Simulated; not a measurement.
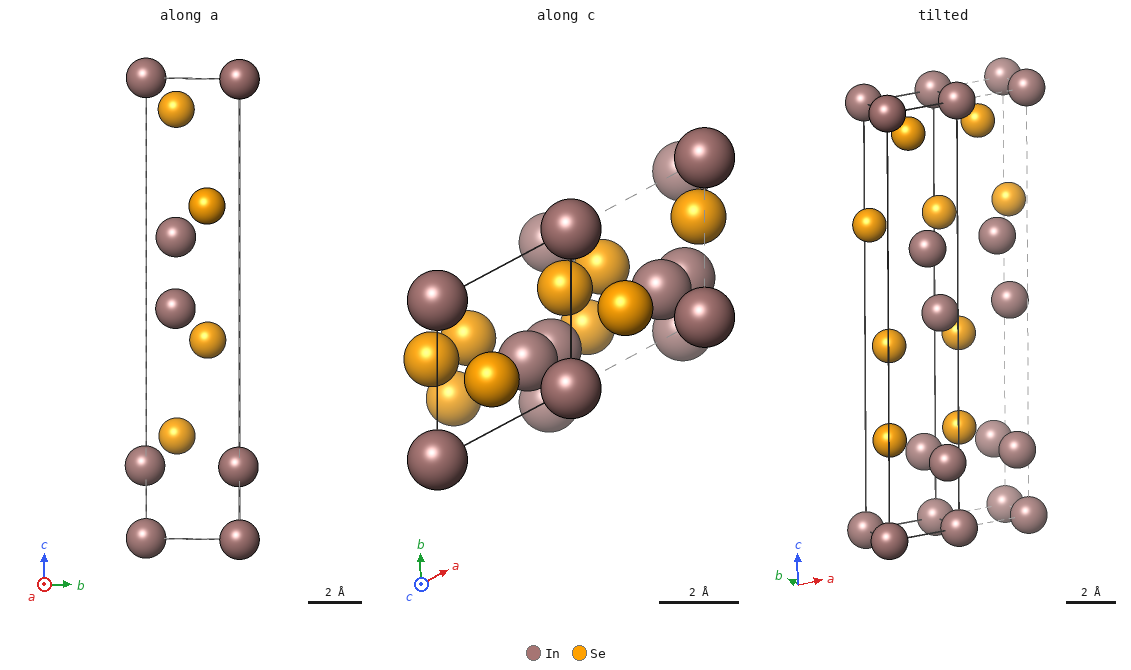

Structure drawing (spheres-only), viewed along the a axis, along the c axis and slightly off an axis. Solid lines give the unit cell, repeated here 2×1×1 times.

Composition: InSe. Symmetry: P1 (translations only). Content of the cell: 4 In, 4 Se (Z = 4). Each In atom has three Se and one In in a distorted tetrahedral arrangement (about 2.4 to 2.7 Å to Se, 2.8 Å to In) around it. Each Se has three In in a trigonal pyramidal arrangement at about 2.4 to 2.7 Å.

The initial geometry was a structure listed in the Materials Project. The cell was then strained or its atoms displaced on purpose. The program was used for an electronic-structure calculation on it.

At this level of theory the cell isn't at rest (force components up to 1.5 eV/Å), so its distances can differ from those at equilibrium, the more so the softer the solid.

Time and hardware: the PBEsol single point behind this (8 atoms in its input) took 2.2 min of wall time on 2 threads of Intel Xeon at 2.7 GHz, with a peak memory of 1.7 GiB. The host was shared, and the program was a development build.
